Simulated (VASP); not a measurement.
System: MnAu.

```
Au Mn
1.0
     3.20776    0.00000    0.00000
     0.00000    3.20776    0.00000
     0.00000    0.00000    3.20776
Au Mn
1 1
Direct
  0.00000 0.00000 0.00000
  0.50000 0.50000 0.50000
```

Space group Pm-3m; a structure from a database of computed crystals, not necessarily the ambient phase; spin-polarised.

The calculation used VASP 6.6.1, Kohn-Sham DFT of a periodic cell, PBE, VASP PAW PBE potentials, recommended.

> What can the converged valence pseudo-density and spin density tell about the bonding?

Mn–Au (2.78 Å): ρ is about 0.28 e/Å³ halfway.
The spin density sits on Mn: +3.9 μB in one cell of 2 atoms, with smaller moments on Au (up to +0.05 μB): parallel moments, as they must be, since the calculation's own cell holds one magnetic site. The cell of the calculation (2 atoms) carries 4.1 μB of net spin moment.

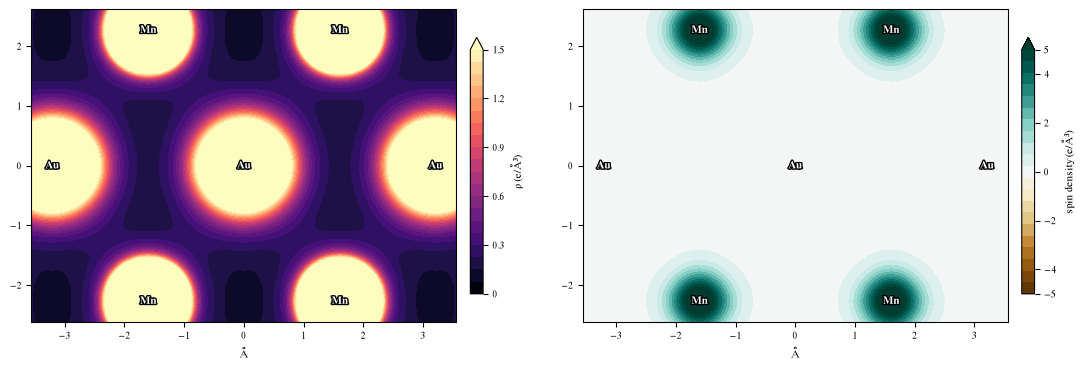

Computed valence pseudo-density and spin density on the (101̄) plane of the conventional cell, in this order. 

The PBE single point behind this (2 atoms in its input) needed 18 s on one MPI rank of Intel Xeon Platinum 8559C (Emerald Rapids). The command was `mpirun -np 1 vasp_std > vasp.out`. The host was shared with other jobs.
